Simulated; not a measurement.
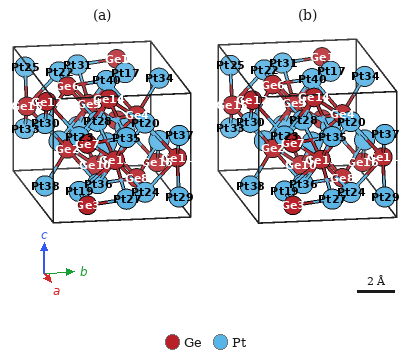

The structure of a crystal of Ge2Pt3 (built on the database_62 type) (coarse preliminary run) before (left) and after (right) a relaxation, at one scale.

A ball-and-stick model of the cell of the calculation, seen slightly off an axis.

Case: structure listed in a database for this formula (Pnma, No. 62).

These are results of DFT PBE, scalar-relativistic, plane waves, PAW, not measurements. (plane-wave cutoff 420 eV; k-point mesh 2 × 2 × 4; occupations gaussian; smearing width 0.1 eV; no spin polarisation; cell and atoms relaxed; force threshold 0.04 eV/Å; at most 70 steps)

Q: Describe what moved and what it gained.

A: After 2 accepted moves (3 points after the start) the energy has fallen by 6.9 meV per atom. The largest force component goes from 0.14 to 0.029 eV/Å. Pressure: 4.92 GPa at the start and −0.22 GPa at the end. At 1 point the geometry stayed and the basis and grid were re-selected for the new cell (energy shift of 0.2 meV per atom at most each time). The largest moves relative to the cell, 0.020 Å, are those of Pt atoms. By element the largest moves are Pt 0.020 Å, Ge 0.016 Å. The volume changes by +2.9 %, with a 12.299 → 12.380 Å (+0.7 %), b 7.585 → 7.622 Å (+0.5 %), c 6.912 → 7.030 Å (+1.7 %). Near-neighbour distances that change, for instance: Ge–Pt 2.597 → 2.629 Å, Ge–Pt 2.614 → 2.643 Å, Ge–Pt 2.663 → 2.693 Å, Ge–Pt 2.684 → 2.713 Å. The space group stays Pnma (No. 62). The run took 3.8 min on 8 threads of Arm Neoverse V1 (shared host), peak memory 9.2 GiB.

Limits of the set-up: the k-point mesh may be coarse for a cell with partly filled bands.
